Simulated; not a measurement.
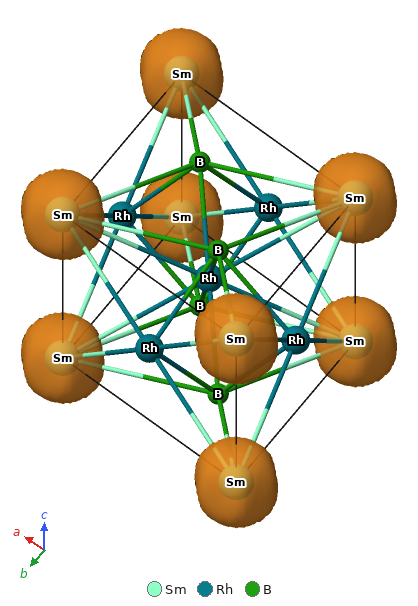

The picture shows: SmB2Rh3. Isosurface of the spin density at +0.4 e/Å³ (orange), seen at an oblique angle. Sticks mark near contacts.

Space group P6/mmm (the run itself found Cmmm); computed pressure about 6 GPa in this cell; the SCF solution may not be the lowest one; Hubbard U of 6.4 eV on Sm f only; spin-polarised.

Method: DFT, PBE+U, PAW, plane waves, scalar-relativistic.

```cif
data_structure
_symmetry_space_group_name_H-M 'P 1'
_symmetry_Int_Tables_number 1
_cell_length_a 5.4330
_cell_length_b 5.4330
_cell_length_c 3.1090
_cell_angle_alpha 90.000
_cell_angle_beta 90.000
_cell_angle_gamma 120.000
_cell_volume 79.48
loop_
_atom_site_label
_atom_site_type_symbol
_atom_site_fract_x
_atom_site_fract_y
_atom_site_fract_z
_atom_site_occupancy
Sm1 Sm 0.00000 0.00000 0.00000 1
Rh1 Rh 0.50000 0.00000 0.50000 1
Rh2 Rh 0.50000 0.50000 0.50000 1
Rh3 Rh 0.00000 0.50000 0.50000 1
B1 B 0.33333 0.66667 0.00000 1
B2 B 0.66667 0.33333 0.00000 1
```

> Which atoms carry the moments, and with what signs?

The largest spin moments sit on Sm: +5.8 μB in one cell of 6 atoms: parallel main moments, as the calculation's own cell holds one site of this kind. The cell of the calculation (6 atoms) carries 5.9 μB of net spin moment.

The run behind this (6 atoms in its input) took 44 s of wall time on 2 threads of Arm Neoverse V1, with a peak memory of 0.64 GiB. Command: `dft run input.yaml --threads 2 --pin off --max-ram 5120MiB --backend cpu --events-out ev --progress --plain --runs-dir out`. The host was shared, and the program was a development build.
